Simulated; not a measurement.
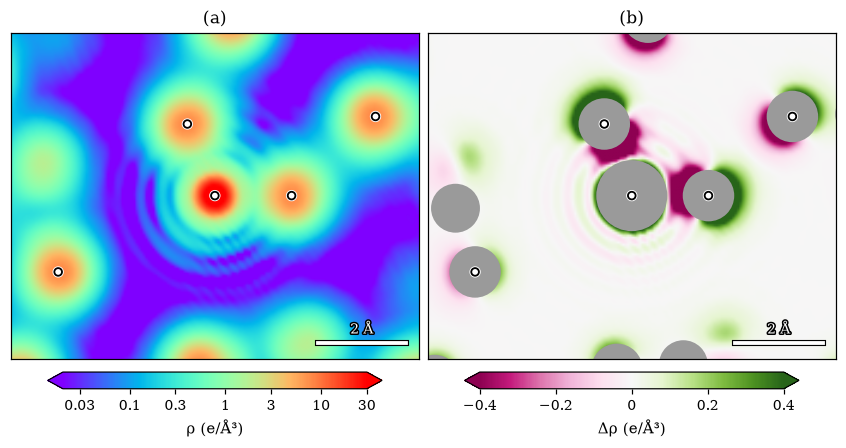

A point defect in SiO2, in a 48-site supercell (relaxed): (a) valence pseudo-density and (b) its difference from the perfect crystal, on a plane through the defect site (centre) and two of its neighbours; periodic copies of the defect may show near the edges. Circles mark nuclei; grey discs cover the cores in (b).

Host space group P4_32_12; k mesh 2×2×2, Gaussian smearing of 0.05 eV; spin-polarised. The defect started at one place with small seeded moments; other sites and spin states weren't tried.

Method: DFT PBE, scalar-relativistic, plane waves, PAW.

Which defect is it: interstitial Li, an oxygen vacancy or Ge on a silicon site?

Answer. Ge on a silicon site: the site holds an atom whose density differs from that of its host twins. Counted by group, the number of valence electrons is unchanged (the map also holds any semicore shells that the PAW files keep).

Cost: 3 timed runs behind this (inputs of 48 atoms) took 3.6 s to 2.4 min of wall time each, on 4 threads of AMD EPYC 9R45 (Zen 5). The machines were shared, and the program was a development build.
